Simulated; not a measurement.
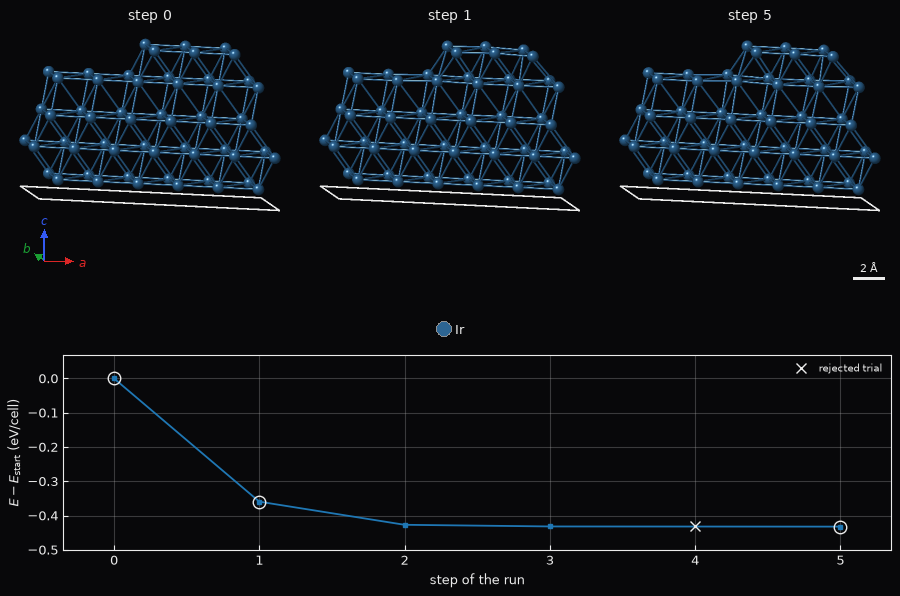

Frames of a constrained relaxation of a slab of composition Ir (cut from the Fm-3m phase), marked on the history of the run. Style: ball-and-stick. Shown: the 1 × 2 repeat of the cell, outlined in the plane, without the vacuum (origin shifted), slightly off an axis.

Case: stripe over 3 of 6 cells, two steps. 12 atoms are held fixed.

The calculation used an electronic-structure code, DFT PBE, scalar-relativistic, plane waves, PAW.

Input
```yaml
crystal:
  lattice:
    - [16.4218237492, 0.0, 0.0]
    - [-1.3684853124, 2.3702860905, 0.0]
    - [0.0, 0.0, 20.9389086292]
  atoms:
    - { symbol: Ir, position: [0.0, 0.0, 0.0716369715] }
    - { symbol: Ir, position: [0.0555555556, 0.6666666667, 0.1783630285] }
    - { symbol: Ir, position: [0.1111111111, 0.3333333333, 0.2850890856] }
    - { symbol: Ir, position: [0.1666666667, 0.0, 0.0716369715] }
    - { symbol: Ir, position: [0.2222222222, 0.6666666667, 0.1783630285] }
    - { symbol: Ir, position: [0.2777777778, 0.3333333333, 0.2850890856] }
    - { symbol: Ir, position: [0.3333333333, 0.0, 0.0716369715] }
    - { symbol: Ir, position: [0.3888888889, 0.6666666667, 0.1783630285] }
    - { symbol: Ir, position: [0.4444444444, 0.3333333333, 0.2850890856] }
    - { symbol: Ir, position: [0.5, 0.0, 0.0716369715] }
    - { symbol: Ir, position: [0.5555555556, 0.6666666667, 0.1783630285] }
    - { symbol: Ir, position: [0.6111111111, 0.3333333333, 0.2850890856] }
    - { symbol: Ir, position: [0.6666666667, 0.0, 0.0716369715] }
    - { symbol: Ir, position: [0.7222222222, 0.6666666667, 0.1783630285] }
    - { symbol: Ir, position: [0.7777777778, 0.3333333333, 0.2850890856] }
    - { symbol: Ir, position: [0.8333333333, 1.0, 0.0716369715] }
    - { symbol: Ir, position: [0.8888888889, 0.6666666667, 0.1783630285] }
    - { symbol: Ir, position: [0.9444444444, 0.3333333333, 0.2850890856] }
    - { symbol: Ir, position: [0.0, 0.0, 0.3918151427] }
    - { symbol: Ir, position: [0.1666666667, 0.0, 0.3918151427] }
    - { symbol: Ir, position: [0.3333333333, 0.0, 0.3918151427] }
    - { symbol: Ir, position: [0.5, 0.0, 0.3918151427] }
    - { symbol: Ir, position: [0.6666666667, 0.0, 0.3918151427] }
    - { symbol: Ir, position: [0.8333333333, 0.0, 0.3918151427] }
    - { symbol: Ir, position: [0.0555555556, 0.6666666667, 0.4985411997] }
    - { symbol: Ir, position: [0.2222222222, 0.6666666667, 0.4985411997] }
    - { symbol: Ir, position: [0.3888888889, 0.6666666667, 0.4985411997] }
basis:
  ecutwfc: 420
kpoints:
  mp_grid: { grid: [2, 12, 1] }
hamiltonian:
  xc: pbe
scf:
  occupations: { method: gaussian, width: 0.1 }
output:
  forces: true
  eigenvalues: true
  populations: true
  write_density: true
  write_potential: true
  elf: true
  volumetric_format: npy
relax:
  adjacent_minimum: "off"
  f_tol: 0.02
  max_steps: 45
  constraints: [{ sites: [0, 1, 3, 4, 6, 7, 9, 10, 12, 13, 15, 16] }]
efield:
  axis: 3
  dipole_correction: true
  ramp_width: 0.04
```

Launched with:
```bash
dft run input.yaml --threads 4 --pin off --max-ram 9216MiB --backend cpu --events-out ev --progress --plain --runs-dir out
```

### What happens along the run?

Over 4 accepted moves (5 points after the start) the energy falls by 0.432 eV per cell of the calculation. Largest force component left free by the constraints: 1.3 eV/Å at the start, 0.0083 eV/Å at the end. The line search rejected the trial step at point 4 of the run, counted from 0. The atom that moves furthest is Ir25 (0.18 Å at 48° to the normal (−c side)). The cell doesn't change. Near-neighbour distances that change, for instance: Ir20–Ir25 2.737 → 2.604 Å, Ir26–Ir27 2.737 → 2.622 Å, Ir3–Ir19 2.737 → 2.845 Å, Ir21–Ir27 2.737 → 2.638 Å. From step 0 to 1: Ir25 moves most (0.19 Å), energy −0.359 eV per cell of the calculation. From step 1 to 5: Ir26 moves most (0.07 Å), energy −72.8 meV per cell of the calculation.

Timing: a run of the PBE relaxation behind this (27 atoms in its input) took 4.8 min on 4 threads of Intel Xeon 6975P-C (Granite Rapids), with a peak memory of 4.8 GiB. The host was shared with other jobs. The program was a development build.
